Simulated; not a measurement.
The structure in question:

```
H F
1.0
     3.33754    0.00000    0.00000
     0.00000    4.46398    0.00000
     0.00000    0.00000    5.18096
H F
4 4
Direct
  0.50000 0.05223 0.54424
  0.50000 0.94777 0.04424
  0.00000 0.55223 0.54424
  0.00000 0.44777 0.04424
  0.50000 0.24691 0.61776
  0.50000 0.75309 0.11776
  0.00000 0.74691 0.61776
  0.00000 0.25309 0.11776
```

Q: Summarise the structure in words.

A: The formula is HF. Its lattice is base-centred orthorhombic, its space group Cmc2_1 (No. 36). Content of the cell: 4 H, 4 F (Z = 4). About every H there is one F at 0.95 Å. The coordination shell of F holds one H at 0.95 Å. The bonds build separate HF groups.

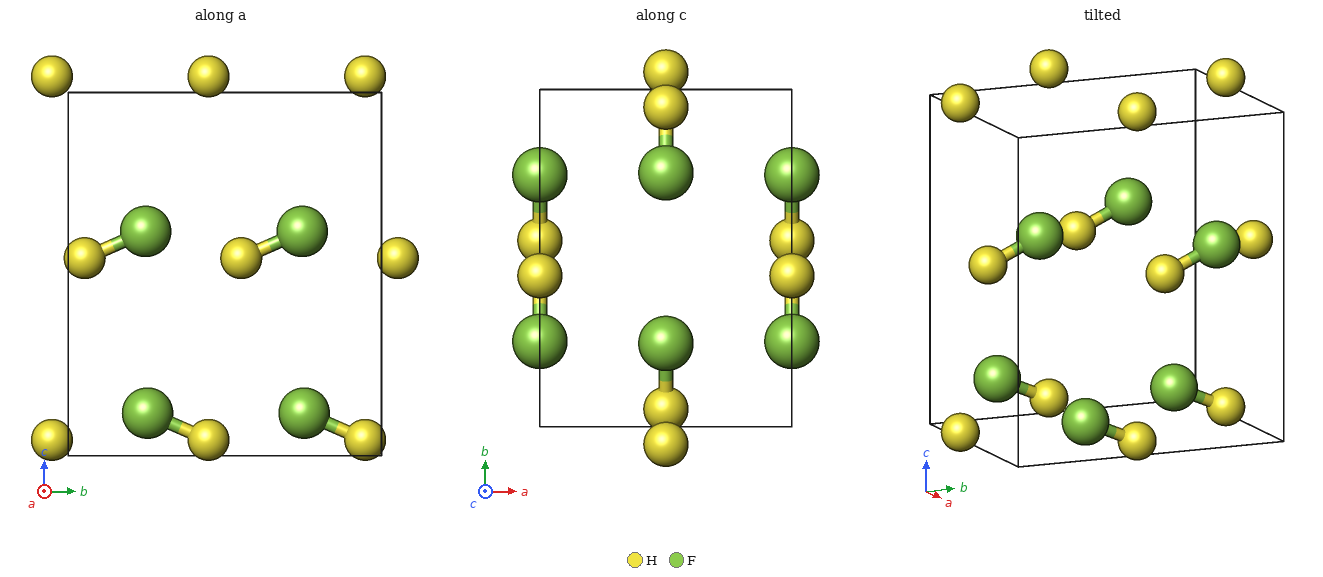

The structure above is drawn in ball-and-stick style and viewed along the a axis, along the c axis and slightly off an axis. The edges of the conventional unit cell are marked.

The structure comes from a structure listed in the Materials Project. Earlier steps of the study may have refined or changed the cell and positions. It went into a calculation with the program.

Time and hardware: the LDA single point behind this (4 atoms in its input) took 3.7 s of wall time on one thread (processor not recorded). The program was a development build.
